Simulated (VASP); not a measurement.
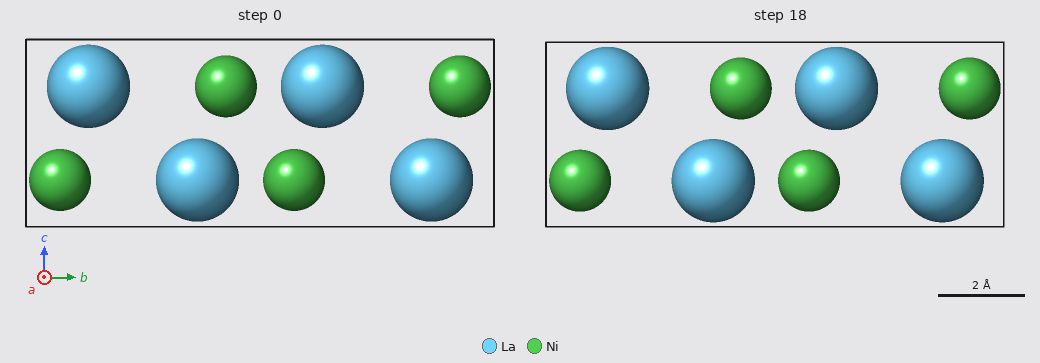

The structure of a crystal of LaNi (set up in Cmcm) before (left) and after (right) a relaxation, at one scale.

Style: spheres-only. Shown: the conventional cell (2 times the calculation's cell), along the a axis. Lengths and directions refer to the drawn axes.

The run lets cell and atoms move.

These are results of Kohn-Sham DFT of a periodic cell, PBEsol, VASP PAW PBE potentials, recommended in VASP 6.6.1, not measurements.

Input file:
```
ALGO = Normal
EDIFF = 1E-7
EDIFFG = -0.005
ENCUT = 600
GGA = PS
IBRION = 2
ISIF = 3
ISMEAR = 0
LASPH = T
LCHARG = F
LREAL = F
LWAVE = F
NELM = 100
NSW = 90
PREC = Accurate
SIGMA = 0.1
```

Launched with:
```bash
cat potpaw_PBE.64/La/POTCAR potpaw_PBE.64/Ni/POTCAR > POTCAR
mpirun -np 1 vasp_std > vasp.out
```

### Summarise the run.

The largest moves relative to the cell, 0.018 Å, are those of Ni atoms. Largest moves by element: Ni 0.018 Å, La 0.012 Å. The drawn cell changes as follows: a 3.810 → 3.777 Å (−0.9 %), b 10.904 → 10.668 Å (−2.2 %), c 4.363 → 4.298 Å (−1.5 %); the volume changes by −4.5 %. Near-neighbour distances that change, for instance: La–Ni 3.203 → 3.103 Å, La–La 3.637 → 3.586 Å, La–Ni 2.971 → 2.932 Å, Ni–Ni 2.698 → 2.673 Å. The space group stays Cmcm (No. 63). The energy falls by 8.7 meV per atom in 18 geometry steps. The largest force component goes from 0.066 to 0.0026 eV/Å. Pressure: −2.72 GPa at the start and 0.00 GPa at the end.

Limits of the set-up: an element that often carries a moment was run without spin polarisation.

Cost: the PBEsol cell relaxation behind this (4 atoms in its input) took 89 min of wall time on one MPI rank of Intel Xeon 6975P-C (Granite Rapids). The host was shared with other jobs, which can slow a run.
